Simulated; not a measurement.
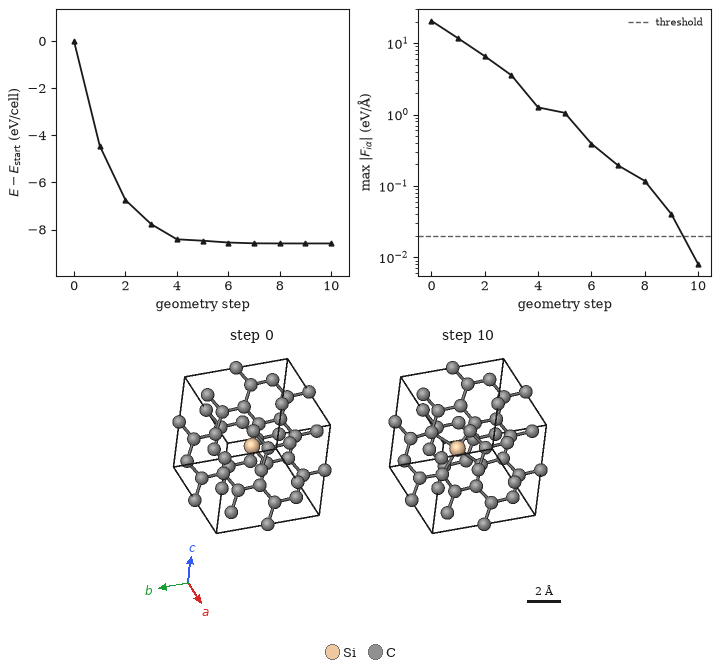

First and last geometry of a relaxation of a defect cell of composition SiC30, with the history of the run. The picture is a ball-and-stick view of the cell of the calculation (origin shifted), seen from a free direction.

Case: Si on a C site beside a C vacancy, charge +0, atoms relaxed.

Method: DFT PBE+D3(BJ), scalar-relativistic, plane waves, PAW.

The input:
```yaml
crystal:
  lattice:
    - [5.6709571555, 0.0, -3.4026574436]
    - [-2.867743478, -4.9298468454, -3.3594911955]
    - [-2.867743478, 4.9298468454, -3.3594911955]
  atoms:
    - { symbol: Si, position: [0.4166287368, 0.0416286019, 0.5416286019] }
    - { symbol: C, position: [0.6666287368, 0.7916286019, 0.5416286019] }
    - { symbol: C, position: [0.9166287368, 0.5416286019, 0.5416286019] }
    - { symbol: C, position: [0.4166287368, 0.2916286019, 0.2916286019] }
    - { symbol: C, position: [0.1666287368, 0.2916286019, 0.5416286019] }
    - { symbol: C, position: [0.6666287368, 0.0416286019, 0.2916286019] }
    - { symbol: C, position: [0.9166287368, 0.7916286019, 0.2916286019] }
    - { symbol: C, position: [0.4166287368, 0.5416286019, 0.0416286019] }
    - { symbol: C, position: [0.1666287368, 0.5416286019, 0.2916286019] }
    - { symbol: C, position: [0.6666287368, 0.2916286019, 0.0416286019] }
    - { symbol: C, position: [0.9166287368, 0.0416286019, 0.0416286019] }
    - { symbol: C, position: [0.4166287368, 0.7916286019, 0.7916286019] }
    - { symbol: C, position: [0.1666287368, 0.7916286019, 0.0416286019] }
    - { symbol: C, position: [0.6666287368, 0.5416286019, 0.7916286019] }
    - { symbol: C, position: [0.9166287368, 0.2916286019, 0.7916286019] }
    - { symbol: C, position: [0.1666287368, 0.0416286019, 0.7916286019] }
    - { symbol: C, position: [0.5833712632, 0.9583713981, 0.4583713981] }
    - { symbol: C, position: [0.8333712632, 0.7083713981, 0.4583713981] }
    - { symbol: C, position: [0.0833712632, 0.4583713981, 0.4583713981] }
    - { symbol: C, position: [0.5833712632, 0.2083713981, 0.2083713981] }
    - { symbol: C, position: [0.8333712632, 0.9583713981, 0.2083713981] }
    - { symbol: C, position: [0.0833712632, 0.7083713981, 0.2083713981] }
    - { symbol: C, position: [0.5833712632, 0.4583713981, 0.9583713981] }
    - { symbol: C, position: [0.3333712632, 0.4583713981, 0.2083713981] }
    - { symbol: C, position: [0.8333712632, 0.2083713981, 0.9583713981] }
    - { symbol: C, position: [0.0833712632, 0.9583713981, 0.9583713981] }
    - { symbol: C, position: [0.5833712632, 0.7083713981, 0.7083713981] }
    - { symbol: C, position: [0.3333712632, 0.7083713981, 0.9583713981] }
    - { symbol: C, position: [0.8333712632, 0.4583713981, 0.7083713981] }
    - { symbol: C, position: [0.0833712632, 0.2083713981, 0.7083713981] }
    - { symbol: C, position: [0.3333712632, 0.9583713981, 0.7083713981] }
basis:
  ecutwfc: 420
  xc_grid: 2
kpoints:
  mp_grid: { grid: [2, 2, 2], shift: [0.5, 0.5, 0.5] }
hamiltonian:
  xc: pbe
  dispersion: d3bj
scf:
  occupations: { method: gaussian, width: 0.02 }
output:
  forces: true
  stress: false
  eigenvalues: true
  write_density: true
  write_potential: true
  elf: true
  volumetric_format: npy
relax:
  adjacent_minimum: "off"
  f_tol: 0.02
  max_steps: 60
```

Command:
```bash
dft run input.yaml --threads 4 --pin off --max-ram 8192MiB --backend cpu --events-out ev --progress --plain --runs-dir out
```

Question: Read the history and describe the run.

Answer: It converged. After 10 geometry steps the energy has fallen by 8.588 eV per cell of the calculation. Largest force component: 20 eV/Å at the start, 0.0081 eV/Å at the end. The atom that moves furthest is Si1 (0.69 Å along [−1 2 −1]). Largest moves by element: Si 0.69 Å, C 0.28 Å. The lattice vectors keep their values. Near-neighbour distances that change, for instance: Si1–C12 2.465 → 3.047 Å, Si1–C4 2.465 → 1.904 Å, Si1–C17 1.423 → 1.904 Å, C16–C31 1.423 → 1.388 Å. New near contacts form: Si1–C4 (2.46 → 1.90 Å), Si1–C5 (2.46 → 1.90 Å). Among the angles between lasting bonds that change: C17–Si1–C31 120.0° → 89.1°, Si1–C17–C6 120.0° → 105.4°, Si1–C31–C16 120.0° → 105.5°.

| step | E − E(0), meV/atom | largest force component, eV/Å |
| --- | --- | --- |
| 0 | 0.00 | 20.4713 |
| 1 | -143.32 | 11.6860 |
| 2 | -217.54 | 6.5645 |
| 3 | -250.56 | 3.5474 |
| 4 | -271.32 | 1.2582 |
| 5 | -273.24 | 1.0563 |
| 6 | -275.73 | 0.3911 |
| 7 | -276.83 | 0.1940 |
| 8 | -276.99 | 0.1179 |
| 9 | -277.01 | 0.0405 |
| 10 | -277.02 | 0.0081 |

Limits of the set-up: the periodic images lie only 6.6 Å apart, so the values are limited by the cell's size.

Time and hardware: a run of the PBE+D3(BJ) relaxation behind this (31 atoms in its input) took 31 s (wall time) on 4 threads of Intel Xeon 6975P-C (Granite Rapids), with a peak memory of 0.83 GiB. The host was shared, and the program was a development build.
